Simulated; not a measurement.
**Zr: geometry relaxation (part 2 of 2)**

The same run, continued: Zr (slab, 16 atoms in the cell); DFT PBE+D3(BJ), scalar-relativistic, plane waves, PAW, no spin polarisation; cutoff 420 eV, 4×4×1 k-mesh, Gaussian smearing of 0.1 eV. The structure derives from an entry of the Crystallography Open Database. The input holds or restrains some coordinates. It belongs to a series of runs on one base structure; here: clean slab, lower planes held.

Geometry of the input (Å; fractional positions):
```
6.3710  0.0000  0.0000
-3.1855  5.5175  0.0000
0.0000  0.0000  23.6651
Zr 0.3333  0.1667  0.3381
Zr 0.3333  0.6667  0.3381
Zr 0.8333  0.1667  0.3381
Zr 0.8333  0.6667  0.3381
Zr 0.1667  0.3333  0.4460
Zr 0.1667  0.8333  0.4460
Zr 0.6667  0.3333  0.4460
Zr 0.6667  0.8333  0.4460
Zr 0.3333  0.1667  0.5540
Zr 0.3333  0.6667  0.5540
Zr 0.8333  0.1667  0.5540
Zr 0.8333  0.6667  0.5540
Zr 0.1667  0.3333  0.6619
Zr 0.1667  0.8333  0.6619
Zr 0.6667  0.3333  0.6619
Zr 0.6667  0.8333  0.6619
```

```
WARN: The output density's exchange-correlation potential varies sharply where the density is thin. Do not read a vacuum level from v_tot or v_xc, or from such a field of the output density. On a cell that repeats whose density bears no net charge and no dipole along the vacuum's axis use v_es (v_loc + v_h of the components); under efield.dipole_correction with no amplitude use v_es + v_field, which holds any external_charges[].barrier, or the levels of the report's work_function block, which leave it out; under a non-zero efield.amplitude the vacuum is tilted and has no level; on a cell that repeats and bears such a dipole with no correction it is tilted too, and efield.dipole_correction with no amplitude gives each side of its ramp a level where efield: is served; in a cell that repeats whose density bears a net charge (total_charge, or a fill off its count) it is curved and has none; of a slab under crystal.periodic whose density bears no net charge use v_es, which has a level on each side, short of where the two are joined; of another it falls or rises all the way out and has none; of a slab beside external_charges read slab_vacuum_level instead, which it has where they leave it neutral. The grid or the basis barely resolves most such structure, and the values can differ between equally converged runs; as a rule a tighter scf.convergence.dr2_threshold does not remove it. Where the density itself ripples (under the LDA too) a higher basis.ecutwfc lessens it. The files hold the spikes' plane waves up to the density's cutoff. Files: v_tot_of_output_density and the like, and their columns of v_z.tsv (output.write_potential); v_xc_of_output_density and the like, and their columns of v_comp_z.tsv (output.write_potential_components). Measured: with its Gaussian average of σ = 0.25 Å subtracted twice, the exchange-correlation potential is over 0.1 eV at 1210 of the grid points where the equally averaged density (valence and model cores) is under 1e-3 e/Å³, and 0.330 eV at the most among them, at an averaged density of 6.2e-8 e/Å³. The input density's (outcome.potential() and, of a run that writes arrays, v_tot and v_xc) is over 0.1 eV, so measured, at 21 points of its own thin density, 0.119 eV at the most. See output.write_potential in the manual, Limitations
SCF converged after 7 iterations
Free energy (F): -66940.672920 eV
Harris-Foulkes:  -66940.672920 eV  (|F-HF|=1.55e-8)
Internal energy: -66940.541537 eV  (E = F + TS)
E sigma→0 (E₀):  -66940.607229 eV
Entropy (-TS):   -0.131382 eV (-8.211 meV/atom)
Fermi energy:    4.004813 eV
Dipole field:    D = -0.000687 V/Å  (p = -0.003157 e·Å, saw-weighted, corrected)
Work function:   Φ+ = 4.2454 eV   Φ− = 4.2291 eV
Levels:          The Fermi level and band energies are counted from a zero that moves with the ramp; work functions are not
--- Per-component energies (eV) ---
  E_band       = -3452.668103
  E_kinetic    = 5318.280144
  E_local      = -134467.084149  (includes V_loc(G=0)·N_el)
  E_nonlocal   = 1295.688056
  E_hartree    = 64366.792010
  E_xc         = -2576.984132
  E_vxc        = -3042.065741  (∫ρ·V_xc dr)
  E_paw        = -47267.604130  (= ΣΔE_a)
  E_vpaw       = -1291.093891  (= ΣTr[D̂ρ^β])
  E_aug_tail   = 0.000398  (compensation charges beyond the density's cutoff)
  E_efield     = 0.000001  (sawtooth field / dipole correction)
  E_vefield    = 0.001464  (∫n·V_field dr)
  E_ewald      = 46396.914214
  E_disp       = -6.543951  (pairwise vdW)
  E_smearing   = -0.131382  (= −TS)
  E_closure    = -0.000000  (closes the sum)
  Σ components = -66940.672920   (vs F -66940.672920, Δ=0.00e0)
--- Forces (eV/Å), atoms counted from 1 ---
  atom   1  Zr     0.00000000     0.00000000     0.43921066
  atom   2  Zr     0.00000000     0.00000000     0.43921066
  atom   3  Zr     0.00000000     0.00000000     0.43921066
  atom   4  Zr     0.00000000     0.00000000     0.43921066
  atom   5  Zr    -0.00000000    -0.00000000    -0.44122574
  atom   6  Zr    -0.00000000    -0.00000000    -0.44122574
  atom   7  Zr    -0.00000000    -0.00000000    -0.44122574
  atom   8  Zr    -0.00000000    -0.00000000    -0.44122574
  atom   9  Zr     0.00000000     0.00000000     0.00388566
  atom  10  Zr     0.00000000     0.00000000     0.00388566
  atom  11  Zr     0.00000000     0.00000000     0.00388566
  atom  12  Zr     0.00000000     0.00000000     0.00388566
  atom  13  Zr    -0.00000000    -0.00000000    -0.00184916
  atom  14  Zr    -0.00000000    -0.00000000    -0.00184916
  atom  15  Zr    -0.00000000    -0.00000000    -0.00184916
  atom  16  Zr    -0.00000000    -0.00000000    -0.00184916
  max |Σ_I F_I| component: 8.57e-5 eV/Å
--- Band table (eV) ---
  k-point 0: bands = ["-44.9134", "-44.8665", "-44.8096", "-44.8096", "-44.8096", "-44.7571", "-44.7571", "-44.7571", "-44.5780", "-44.4935", "-44.4676", "-44.4676", "-44.4676", "-44.4158", "-44.4158", "-44.4158", "-23.2993", "-23.2993", "-23.2993", "-23.2752", "-23.2752", "-23.2752", "-23.2686", "-23.1694", "-23.1694", "-23.1694", "-23.1550", "-23.0828", "-23.0828", "-23.0828", "-22.8299", "-22.8299", "-22.8299", "-22.7494", "-22.7494", "-22.7494", "-22.6806", "-22.6806", "-22.6806", "-22.6552", "-22.6552", "-22.6552", "-22.6516", "-22.4933", "-22.4933", "-22.4789", "-22.4789", "-22.4789", "-22.4592", "-22.4592", "-22.3945", "-22.3945", "-22.3945", "-22.3735", "-22.3735", "-22.3735", "-22.2847", "-22.2847", "-22.2847", "-22.2758", "-22.2078", "-22.2078", "-22.1357", "-22.1357", "-1.2406", "-0.3776", "0.5306", "0.9359", "1.1870", "1.1870", "1.1870", "1.2843", "1.2843", "1.2843", "1.4806", "1.4806", "1.4806", "1.7189", "1.7189", "1.7189", "2.3192", "2.3192", "2.3192", "2.7039", "2.7039", "2.7039", "3.2066", "3.2066", "3.2066", "3.7795", "4.0635", "4.0922", "4.0922", "4.0922", "4.5809", "4.6786", "4.8442", "4.8442", "4.8492", "4.8492", "4.8492", "4.9206", "4.9206", "4.9712", "4.9712", "4.9712", "5.0773", "5.0773", "5.2329", "5.3914", "5.3914", "5.3914", "5.4317", "5.4317", "5.6227", "5.6227"]
  k-point 1: bands = ["-44.8983", "-44.8507", "-44.8250", "-44.8096", "-44.8096", "-44.7733", "-44.7571", "-44.7571", "-44.5624", "-44.4846", "-44.4817", "-44.4676", "-44.4676", "-44.4266", "-44.4158", "-44.4158", "-23.2396", "-23.2396", "-23.2303", "-23.2179", "-23.2179", "-23.2015", "-23.1741", "-23.1358", "-23.1260", "-23.1260", "-23.1141", "-23.0549", "-23.0549", "-23.0523", "-22.8273", "-22.8273", "-22.8192", "-22.7557", "-22.7557", "-22.7409", "-22.7409", "-22.7208", "-22.7033", "-22.7033", "-22.6978", "-22.6537", "-22.6272", "-22.6087", "-22.5502", "-22.5212", "-22.4918", "-22.4918", "-22.4886", "-22.4765", "-22.4508", "-22.4508", "-22.3681", "-22.3514", "-22.3514", "-22.3383", "-22.3372", "-22.3372", "-22.3351", "-22.2626", "-22.2557", "-22.2384", "-22.2364", "-22.1569", "-0.8045", "0.0438", "0.9599", "1.0926", "1.3278", "1.3607", "1.4786", "1.4786", "1.5770", "1.5770", "1.6361", "1.8591", "1.8591", "1.9036", "2.1148", "2.1148", "2.5110", "2.5110", "2.5220", "2.8488", "2.9185", "2.9185", "3.1911", "3.2959", "3.2959", "3.5502", "3.9390", "3.9918", "3.9918", "4.0888", "4.1514", "4.2767", "4.3527", "4.3527", "4.4595", "4.4940", "4.6040", "4.7116", "4.7116", "4.8548", "4.8548", "4.9538", "5.0188", "5.0773", "5.1213", "5.1394", "5.1772", "5.2076", "5.2076", "5.2774", "5.3434", "5.3434"]
  k-point 2: bands = ["-44.8618", "-44.8618", "-44.8122", "-44.8122", "-44.8097", "-44.8097", "-44.7572", "-44.7572", "-44.5242", "-44.5242", "-44.4677", "-44.4677", "-44.4537", "-44.4537", "-44.4157", "-44.4157", "-23.1509", "-23.1509", "-23.1492", "-23.1492", "-23.1428", "-23.1428", "-23.1031", "-23.1031", "-23.0522", "-23.0522", "-23.0369", "-23.0369", "-22.9189", "-22.9189", "-22.8964", "-22.8964", "-22.8875", "-22.8875", "-22.8420", "-22.8420", "-22.7376", "-22.7376", "-22.6750", "-22.6750", "-22.6647", "-22.6647", "-22.5879", "-22.5879", "-22.5874", "-22.5874", "-22.5630", "-22.5630", "-22.5586", "-22.5586", "-22.4699", "-22.4699", "-22.4199", "-22.4199", "-22.3922", "-22.3922", "-22.3408", "-22.3408", "-22.3033", "-22.3033", "-22.2857", "-22.2857", "-22.2094", "-22.2094", "0.2545", "0.2545", "0.9523", "0.9523", "1.7479", "1.7479", "1.9773", "1.9773", "2.0289", "2.0289", "2.0898", "2.0898", "2.1522", "2.1522", "2.7383", "2.7383", "2.9670", "2.9670", "2.9721", "2.9721", "3.1066", "3.1066", "3.3058", "3.3058", "3.3677", "3.3677", "3.3984", "3.3984", "3.6888", "3.6888", "3.7503", "3.7503", "3.8582", "3.8582", "4.0528", "4.0528", "4.2666", "4.2666", "4.3107", "4.3107", "4.3705", "4.3705", "4.6911", "4.6911", "4.8053", "4.8053", "4.8974", "4.8974", "4.9425", "4.9425", "5.4417", "5.4417"]
  k-point 3: bands = ["-44.8725", "-44.8358", "-44.8358", "-44.8235", "-44.7988", "-44.7848", "-44.7848", "-44.7457", "-44.5355", "-44.4964", "-44.4964", "-44.4619", "-44.4554", "-44.4344", "-44.4344", "-44.4083", "-23.1656", "-23.1574", "-23.1442", "-23.1212", "-23.1212", "-23.1085", "-23.1017", "-23.1017", "-23.0696", "-23.0333", "-23.0333", "-23.0229", "-23.0147", "-23.0147", "-22.9423", "-22.9313", "-22.8339", "-22.7985", "-22.7985", "-22.7926", "-22.7632", "-22.7010", "-22.6902", "-22.6902", "-22.6542", "-22.6542", "-22.6499", "-22.6187", "-22.6187", "-22.6142", "-22.5811", "-22.5531", "-22.5471", "-22.4800", "-22.4794", "-22.4794", "-22.4001", "-22.3831", "-22.3763", "-22.3763", "-22.3660", "-22.3098", "-22.3098", "-22.2894", "-22.2894", "-22.2864", "-22.2689", "-22.2138", "-0.0336", "0.7513", "1.0634", "1.0634", "1.5153", "1.5153", "1.6629", "2.0083", "2.0562", "2.0562", "2.0611", "2.1698", "2.4325", "2.4325", "2.6074", "2.7057", "2.7571", "2.8317", "2.8317", "3.0667", "3.0667", "3.1484", "3.1818", "3.1818", "3.2429", "3.3899", "3.4455", "3.5382", "3.6697", "3.6697", "3.8231", "3.8231", "3.8251", "3.9040", "3.9269", "3.9444", "4.2559", "4.2559", "4.3271", "4.3624", "4.3690", "4.5674", "4.6556", "4.6663", "4.6663", "4.6830", "4.8803", "4.8803", "5.0493", "5.3285", "5.3285", "5.5035"]
--- Relaxed structure (4 steps of the walk, 4 accepted, 0 SCFs on fresh bases) ---
  F+E_penalty+E_count = -66940.67291982 eV   max|allowed force component| = 3.886e-3 eV/Å
  atoms:
    - { symbol: Zr, position: [0.3333333333333334, 0.16666666666666663, 0.3380501393] }
    - { symbol: Zr, position: [0.3333333333333333, 0.6666666666666666, 0.3380501393] }
    - { symbol: Zr, position: [0.8333333333333333, 0.16666666666666663, 0.3380501393] }
    - { symbol: Zr, position: [0.8333333333333331, 0.6666666666666666, 0.3380501393] }
    - { symbol: Zr, position: [0.16666666666666666, 0.33333333333333337, 0.4460167131] }
    - { symbol: Zr, position: [0.16666666666666663, 0.8333333333333334, 0.4460167131] }
    - { symbol: Zr, position: [0.6666666666666666, 0.33333333333333337, 0.4460167131] }
    - { symbol: Zr, position: [0.6666666666666666, 0.8333333333333335, 0.4460167131] }
    - { symbol: Zr, position: [0.3333333333333334, 0.16666666666666663, 0.5573294284134482] }
    - { symbol: Zr, position: [0.3333333333333333, 0.6666666666666666, 0.5573294284134482] }
    - { symbol: Zr, position: [0.8333333333333333, 0.16666666666666663, 0.5573294284134482] }
    - { symbol: Zr, position: [0.8333333333333331, 0.6666666666666666, 0.5573294284134482] }
    - { symbol: Zr, position: [0.16666666666666666, 0.33333333333333337, 0.6604778287283106] }
    - { symbol: Zr, position: [0.16666666666666663, 0.8333333333333334, 0.6604778287283106] }
    - { symbol: Zr, position: [0.6666666666666666, 0.33333333333333337, 0.6604778287283106] }
    - { symbol: Zr, position: [0.6666666666666666, 0.8333333333333335, 0.6604778287283106] }
```

Trajectory as extended XYZ (Å, eV, eV/Å), 4 frames, from step=1 to step=4:
```
16
Lattice="6.3710 0.0000 0.0000 -3.1855 5.5175 0.0000 0.0000 0.0000 23.6651" Properties=species:S:1:pos:R:3:forces:R:3 step=1 energy=-66940.54668
Zr    1.5928    0.9196    8.0000    0.0000   0.0000   0.3715
Zr    0.0000    3.6783    8.0000    0.0000   0.0000   0.3715
Zr    4.7783    0.9196    8.0000    0.0000   0.0000   0.3715
Zr    3.1855    3.6783    8.0000    0.0000   0.0000   0.3715
Zr    0.0000    1.8392   10.5550    0.0000   0.0000  -0.5788
Zr   -1.5928    4.5979   10.5550    0.0000   0.0000  -0.5788
Zr    3.1855    1.8392   10.5550    0.0000   0.0000  -0.5788
Zr    1.5928    4.5979   10.5550    0.0000   0.0000  -0.5788
Zr    1.5928    0.9196   13.1101    0.0000   0.0000   0.5788
Zr    0.0000    3.6783   13.1101    0.0000   0.0000   0.5788
Zr    4.7783    0.9196   13.1101    0.0000   0.0000   0.5788
Zr    3.1855    3.6783   13.1101    0.0000   0.0000   0.5788
Zr    0.0000    1.8392   15.6651    0.0000   0.0000  -0.3715
Zr   -1.5928    4.5979   15.6651    0.0000   0.0000  -0.3715
Zr    3.1855    1.8392   15.6651    0.0000   0.0000  -0.3715
Zr    1.5928    4.5979   15.6651    0.0000   0.0000  -0.3715
16
Lattice="6.3710 0.0000 0.0000 -3.1855 5.5175 0.0000 0.0000 0.0000 23.6651" Properties=species:S:1:pos:R:3:forces:R:3 step=2 energy=-66940.58016
Zr    1.5928    0.9196    8.0000    0.0000   0.0000   0.4925
Zr    0.0000    3.6783    8.0000    0.0000   0.0000   0.4925
Zr    4.7783    0.9196    8.0000    0.0000   0.0000   0.4925
Zr    3.1855    3.6783    8.0000    0.0000   0.0000   0.4925
Zr    0.0000    1.8392   10.5550    0.0000   0.0000  -0.3365
Zr   -1.5928    4.5979   10.5550    0.0000   0.0000  -0.3365
Zr    3.1855    1.8392   10.5550    0.0000   0.0000  -0.3365
Zr    1.5928    4.5979   10.5550    0.0000   0.0000  -0.3365
Zr    1.5928    0.9196   13.2574    0.0000   0.0000  -0.5738
Zr    0.0000    3.6783   13.2574    0.0000   0.0000  -0.5738
Zr    4.7783    0.9196   13.2574    0.0000   0.0000  -0.5738
Zr    3.1855    3.6783   13.2574    0.0000   0.0000  -0.5738
Zr    0.0000    1.8392   15.6092    0.0000   0.0000   0.4180
Zr   -1.5928    4.5979   15.6092    0.0000   0.0000   0.4180
Zr    3.1855    1.8392   15.6092    0.0000   0.0000   0.4180
Zr    1.5928    4.5979   15.6092    0.0000   0.0000   0.4180
16
Lattice="6.3710 0.0000 0.0000 -3.1855 5.5175 0.0000 0.0000 0.0000 23.6651" Properties=species:S:1:pos:R:3:forces:R:3 step=3 energy=-66940.67228
Zr    1.5928    0.9196    8.0000    0.0000   0.0000   0.4375
Zr    0.0000    3.6783    8.0000    0.0000   0.0000   0.4375
Zr    4.7783    0.9196    8.0000    0.0000   0.0000   0.4375
Zr    3.1855    3.6783    8.0000    0.0000   0.0000   0.4375
Zr    0.0000    1.8392   10.5550    0.0000   0.0000  -0.4376
Zr   -1.5928    4.5979   10.5550    0.0000   0.0000  -0.4376
Zr    3.1855    1.8392   10.5550    0.0000   0.0000  -0.4376
Zr    1.5928    4.5979   10.5550    0.0000   0.0000  -0.4376
Zr    1.5928    0.9196   13.1888    0.0000   0.0000   0.0368
Zr    0.0000    3.6783   13.1888    0.0000   0.0000   0.0368
Zr    4.7783    0.9196   13.1888    0.0000   0.0000   0.0368
Zr    3.1855    3.6783   13.1888    0.0000   0.0000   0.0368
Zr    0.0000    1.8392   15.6379    0.0000   0.0000  -0.0367
Zr   -1.5928    4.5979   15.6379    0.0000   0.0000  -0.0367
Zr    3.1855    1.8392   15.6379    0.0000   0.0000  -0.0367
Zr    1.5928    4.5979   15.6379    0.0000   0.0000  -0.0367
16
Lattice="6.3710 0.0000 0.0000 -3.1855 5.5175 0.0000 0.0000 0.0000 23.6651" Properties=species:S:1:pos:R:3:forces:R:3 step=4 energy=-66940.67292
Zr    1.5928    0.9196    8.0000    0.0000   0.0000   0.4392
Zr    0.0000    3.6783    8.0000    0.0000   0.0000   0.4392
Zr    4.7783    0.9196    8.0000    0.0000   0.0000   0.4392
Zr    3.1855    3.6783    8.0000    0.0000   0.0000   0.4392
Zr    0.0000    1.8392   10.5550    0.0000   0.0000  -0.4412
Zr   -1.5928    4.5979   10.5550    0.0000   0.0000  -0.4412
Zr    3.1855    1.8392   10.5550    0.0000   0.0000  -0.4412
Zr    1.5928    4.5979   10.5550    0.0000   0.0000  -0.4412
Zr    1.5928    0.9196   13.1893    0.0000   0.0000   0.0039
Zr    0.0000    3.6783   13.1893    0.0000   0.0000   0.0039
Zr    4.7783    0.9196   13.1893    0.0000   0.0000   0.0039
Zr    3.1855    3.6783   13.1893    0.0000   0.0000   0.0039
Zr    0.0000    1.8392   15.6303    0.0000   0.0000  -0.0018
Zr   -1.5928    4.5979   15.6303    0.0000   0.0000  -0.0018
Zr    3.1855    1.8392   15.6303    0.0000   0.0000  -0.0018
Zr    1.5928    4.5979   15.6303    0.0000   0.0000  -0.0018
```

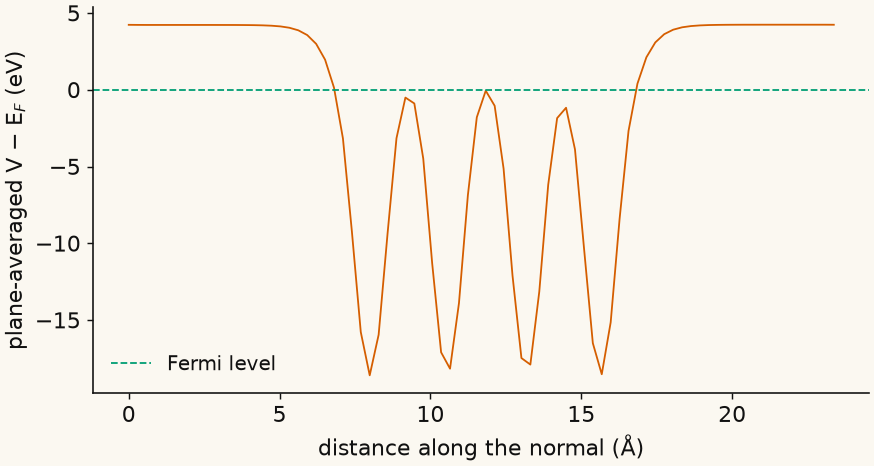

Figure 1. Plane average of the electrostatic potential energy of an electron across the cell, from the Fermi level. The vacuum level lies 4.25 eV above the Fermi level.

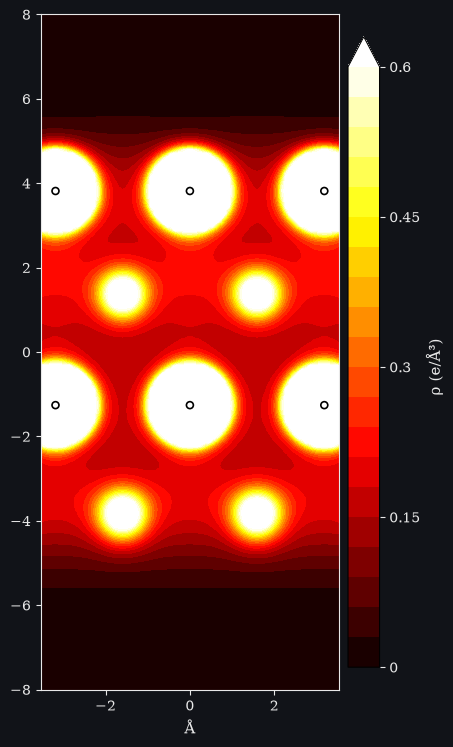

Figure 2. Valence pseudo-density on the (100) plane of the calculation cell, a cut from vacuum to vacuum. Circles mark the nuclei in the plane (Zr). The plane passes through Zr nuclei. Zr–Zr (3.19 Å): ρ is about 0.17 e/Å³ halfway. The density dies away to nearly zero in the vacuum. The plotted fields are those of the smooth pseudo-waves, so they aren't physical inside the PAW spheres.

Cost: a run of the PBE+D3(BJ) relaxation behind this (16 atoms in its input) took 69 s on 4 threads of Intel Xeon at 2.7 GHz, with a peak memory of 1.8 GiB. Launch command: `dft run input.yaml --threads 4 --pin off --max-ram 10240MiB --backend cpu --events-out ev --progress --plain --runs-dir out`. The host was shared with other jobs. The program was a development build.
